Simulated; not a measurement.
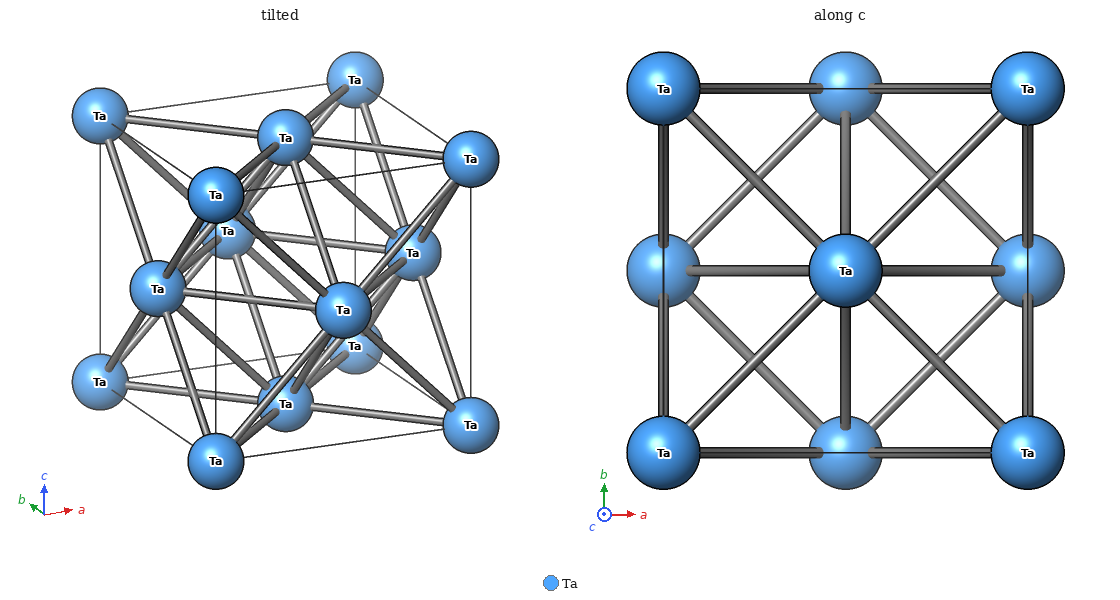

Drawn in the ball-and-stick manner and seen slightly off an axis and along the c axis. Lines trace the edges of the conventional unit cell.

Ta, face-centred cubic (Cu type), space group Fm-3m (No. 225), a = 4.223 Å, b = 4.223 Å, c = 4.223 Å, α = 90.00°, β = 90.00°, γ = 90.00°. Origin of the cell: a structure as deposited in the Crystallography Open Database. Earlier steps of the study may have refined or changed the cell and positions. It was run through an electronic-structure code as a DFT input.

This one geometry was computed with an electronic-structure code (DFT, plane waves, PAW) at four levels of theory: PBEsol, PBE with spin-orbit coupling, r2SCAN and PBE.

### Which level gives the highest pressure at this volume, and what does that say about its equilibrium volume?

Highest: PBE with spin-orbit coupling (-0.2 GPa) and PBE (0.0 GPa), which points to the largest equilibrium volume. Lowest, with the smallest volume: PBEsol (-6.4 GPa). Levels within 0.5 GPa of each other can't be told apart.

### How does the band gap change with the level of theory?

All levels give a metal.

### Collect the results in a table.

| level | cutoff (eV) | k-mesh of the run's cell | gap (eV) | pressure (GPa) |
| --- | --- | --- | --- | --- |
| PBEsol | 420 | 18×18×18 | metal | -6.4 |
| PBE with spin-orbit coupling | 420 | 18×18×18 | metal | -0.2 |
| r2SCAN | 500 | 18×18×18 | metal | -2.1 |
| PBE | 420 | 18×18×18 | metal | 0.0 |

Gaps are taken on the k-mesh, the band path or extra points of each run.

Wall times: PBE single point, 12 s; PBEsol single point, 16 s; PBE single point with spin-orbit coupling, 18 s; r2SCAN single point, 27 s. They ran on one thread of Arm Neoverse V1 or Intel Xeon Platinum 8259CL (Skylake/Cascade Lake). Launch command: `dft run input.yaml --threads 1 --pin off --max-ram 2560MiB --backend cpu --events-out ev --progress --plain --runs-dir out`. This isn't a like-for-like benchmark. The hosts were shared, so the times are rough. The program was a development build.
